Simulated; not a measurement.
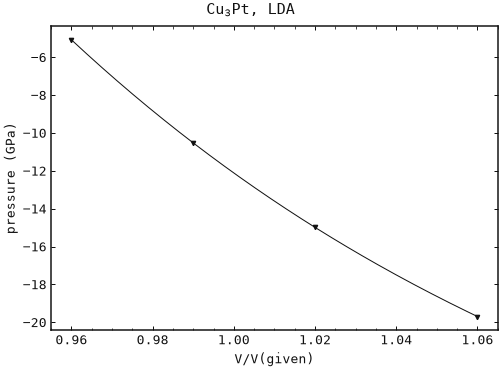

The figure shows the pressure against V/V(given) for Cu₃Pt, space group Pm-3m (No. 221).

Structure:
```cif
data_structure
_symmetry_space_group_name_H-M 'P 1'
_symmetry_Int_Tables_number 1
_cell_length_a 3.7100
_cell_length_b 3.7100
_cell_length_c 3.7100
_cell_angle_alpha 90.000
_cell_angle_beta 90.000
_cell_angle_gamma 90.000
_cell_volume 51.06
loop_
_atom_site_label
_atom_site_type_symbol
_atom_site_fract_x
_atom_site_fract_y
_atom_site_fract_z
_atom_site_occupancy
Cu1 Cu 0.00000 0.50000 0.50000 1
Cu2 Cu 0.50000 0.00000 0.50000 1
Cu3 Cu 0.50000 0.50000 0.00000 1
Pt1 Pt 0.00000 0.00000 0.00000 1
```

Computed with an electronic-structure code: periodic Kohn-Sham DFT of a crystal at fixed atoms, scaled to the stated factor times the given cell; pressure positive in compression. Level: LDA.

```
       setting             value
        method  all-electron PAW
    relativity            scalar
        k mesh             9×9×9
   occupations       Fermi–Dirac
smearing width           0.05 eV
       nucleus          Gaussian
```

V(given) is 12.77 Å³/atom.

From this curve and the settings, what does the calculation give for the largest field gradient Vzz at the same points?

The largest field gradient Vzz falls from 2.675 1e21 V/m² at V/V(given) 0.96 to 2.313 1e21 V/m² at 1.06.

```
V/V(given)  largest field gradient Vzz (1e21 V/m²)
      0.96                                   2.675
      0.99                                   2.569
      1.02                                   2.462
      1.06                                   2.313
```

Keep in mind: field gradient without spin-orbit coupling on heavy atoms; no gap: field gradients move with the k mesh; no spin-orbit coupling on heavy atoms; the volumes run don't bracket the minimum of the energy, so any equilibrium value is extrapolated.

Cost: 4 timed runs behind this (inputs of 4 atoms) took 20 to 23 s of wall time each, on one thread of Arm Neoverse V1. Launch command: `dft run input.yaml --threads 1 --pin off --max-ram 4096MiB --backend cpu --events-out ev --progress --plain --runs-dir out`. The hosts were shared, and the program was a development build.
